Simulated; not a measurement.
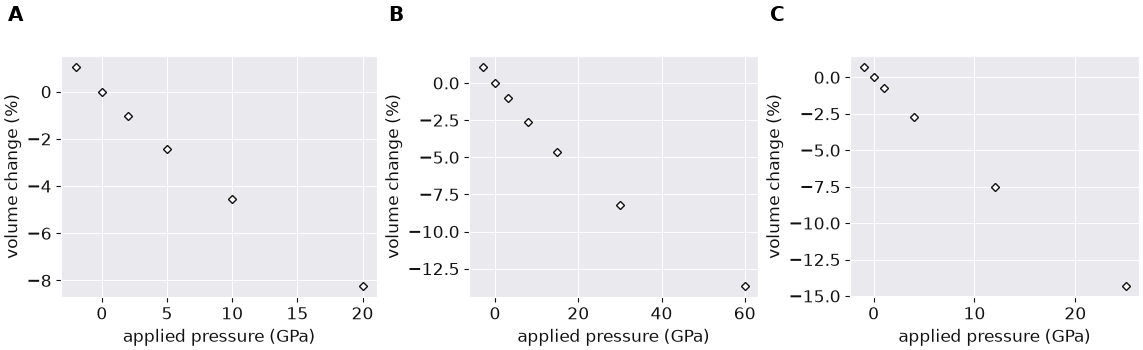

Each panel shows the volume change against applied pressure for one of these solids: Rh, P6_3/mmc (No. 194), 13.7 Å³/atom; SiO₂, I4/mmm (No. 139), 17.4 Å³/atom; TaSi₂, P6_422 (No. 181), 14.4 Å³/atom.

Computed with an electronic-structure code: volume, enthalpy and cell of a crystal along a series of hydrostatic pressures at zero temperature, keeping its symmetry; changes are against the given cell; the k mesh follows the cell and the gap; plane waves with PAW datasets, Γ-centred k mesh; energies extrapolated to zero smearing. Level: r2SCAN, no spin polarisation.

**Which panel belongs to which solid?**

A is TaSi₂ (volume change from −8.23 % to 1.06 %); B is Rh (volume change from −13.66 % to 1.10 %); C is SiO₂ (volume change from −14.31 % to 0.73 %).

Cost: 19 timed runs behind this (inputs of 4 to 12 atoms) needed 48 s to 9.1 min of wall time each (median 3.6 min), on 1 to 2 threads of various AMD EPYC and Intel Xeon processors. The hosts were shared, so the times are rough. The program was a development build.
